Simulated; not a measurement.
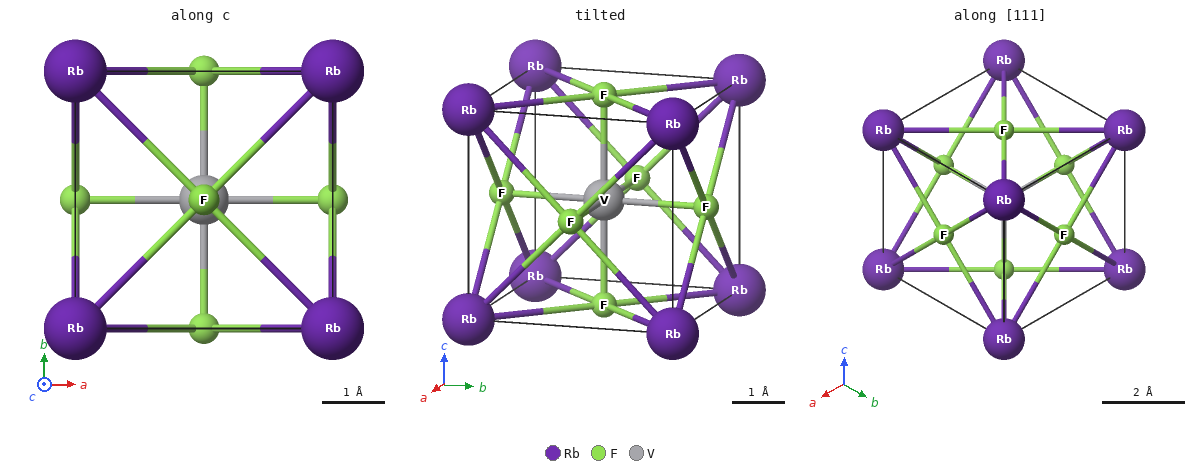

The figure gives a ball-and-stick picture of the atoms, viewed along the c axis, slightly off an axis and along [111]. The parallelepiped is the conventional unit cell.

The box has a = 4.18 Å, b = 4.18 Å, c = 4.18 Å, α = 90.00°, β = 90.00°, γ = 90.00°.

Connected in the drawing: F–Rb up to 3.60 Å, F–V up to 2.63 Å (cut-off distances).

> What is the chemical formula?

RbVF3. The cell holds 1 Rb, 1 V, 3 F, counting shared atoms by their share.

> Give the space group.

Pm-3m (No. 221), with Rb on 1a, F on 3c and V on 1b.

> Which known structure type is this?

Cubic perovskite.

> How many neighbours does V have, and of what kind?

Six F in an octahedral arrangement at about 2.1 Å.

> In how many dimensions do the bonds extend?

The bonds build a three-dimensional framework.

Provenance: a structure as deposited in the Crystallography Open Database. Earlier steps of the study may have refined or changed the cell and positions. It was set up as input for a calculation with the program.

The run behind this (5 atoms in its input) lasted 5 s of wall time on 2 threads of Arm Neoverse V1, with a peak memory of 0.32 GiB. The command was `dft run input.yaml --threads 2 --pin off --max-ram 5120MiB --backend cpu --events-out ev --progress --plain --runs-dir out`. The host was shared, and the program was a development build.
